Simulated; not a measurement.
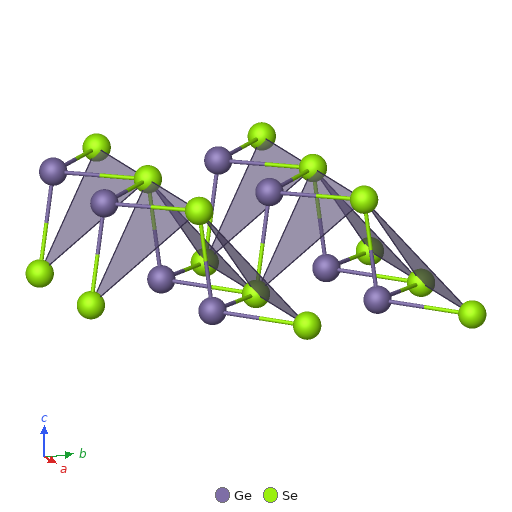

System: GeSe (a slab or sheet, periodic in two directions). The picture shows the slab (repeated in the plane, vacuum cut away).

The given structure:
```yaml
crystal:
  lattice:
    - [3.96270, 0.00000, 0.00000]
    - [0.00000, 4.23370, 0.00000]
    - [0.00000, 0.00000, 31.55810]
  atoms:
    - { symbol: Ge, position: [0.75000, 0.59897, 0.46161] }
    - { symbol: Se, position: [0.25000, 0.01740, 0.45880] }
    - { symbol: Se, position: [0.75000, 0.51740, 0.54120] }
    - { symbol: Ge, position: [0.25000, 0.09897, 0.53839] }
```

Input of one of the runs behind the figure:
```
crystal:
  lattice:
    - [4.0419553322, 0.0, 0.0]
    - [0.0, 4.2337018477, 0.0]
    - [0.0, 0.0, 31.5581319993]
  atoms:
    - { symbol: Ge, position: [0.75, 0.5989681805, 0.4616089275] }
    - { symbol: Se, position: [0.25, 0.0174007189, 0.4587952116] }
    - { symbol: Se, position: [0.75, 0.5174007189, 0.5412047884] }
    - { symbol: Ge, position: [0.25, 0.0989681805, 0.5383910725] }
  periodic: [true, true, false]
basis:
  ecutwfc: 420
kpoints:
  mp_grid: { grid: [8, 6, 1] }
  band_path:
    path:
      - [0, 0, 0]
      - [0.5, 0, 0]
      - [0.5, 0.5, 0]
      - [0, 0.5, 0]
      - [0, 0, 0]
      - [0.5, 0.5, 0]
    npoints: 8
hamiltonian:
  xc: pbe
  dispersion: d3bj
scf:
  occupations: { method: gaussian, width: 0.02 }
output:
  forces: true
  stress: true
  eigenvalues: true
  write_density: true
  write_potential: true
  elf: true
  volumetric_format: npy
relax:
  adjacent_minimum: "off"
  f_tol: 0.01
  max_steps: 40
```

Command:
```bash
dft run input.yaml --threads 2 --pin off --max-ram 5120MiB --backend cpu --events-out ev --progress --plain --runs-dir out
```

How it was computed, with an electronic-structure code: a free-standing sheet under strain in its plane, atoms relaxed at each strain, energy counts from the given unstrained cell, the sheet is isolated along c, plane waves with PAW datasets, Γ-centred k mesh. Level: PBE with D3(BJ), no spin polarisation.

| setting | value |
| --- | --- |
| wave cutoff | 420 eV |
| k mesh | 8×6×1 |
| occupations | Gaussian |
| smearing width | 0.02 eV |
| boundary | isolated |
| strain kind | along x |

Predict the energy change against strain. The strain takes the values −2, 0, 2, 5 %.

The energy rises on both sides of the starting structure, which is therefore the lowest of these points. The energy change is 14.71 meV/cell at strain −2 % and 70.26 meV/cell at 5 %; the lowest computed point is at strain 0 % (0.00 meV/cell), and no other minimum shows.

```
strain (%)  energy change (meV/cell)
        -2                     14.71
         0                      0.00
         2                     12.43
         5                     70.26
```

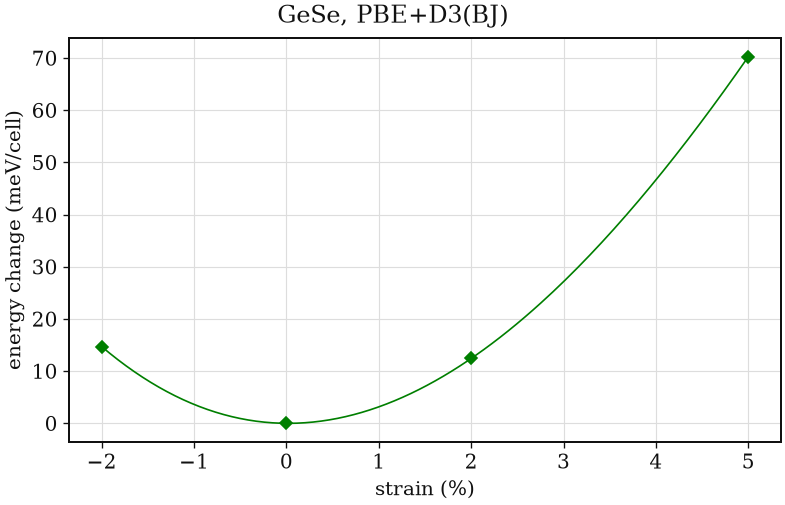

Note: gap smaller between mesh points; xc potential rough in thin density.

Wall times with 4 atoms in the input: PBE+D3(BJ) cell relaxation, 63 s on 2 threads of AMD EPYC 9R45 (Zen 5); PBE+D3(BJ) relaxation (3 runs), 89 s to 1.7 min each on 2 threads of Intel Xeon Platinum 8259CL (Skylake/Cascade Lake). The times give a sense of scale, and aren't a controlled comparison. The hosts were shared with other jobs. The program was a development build.
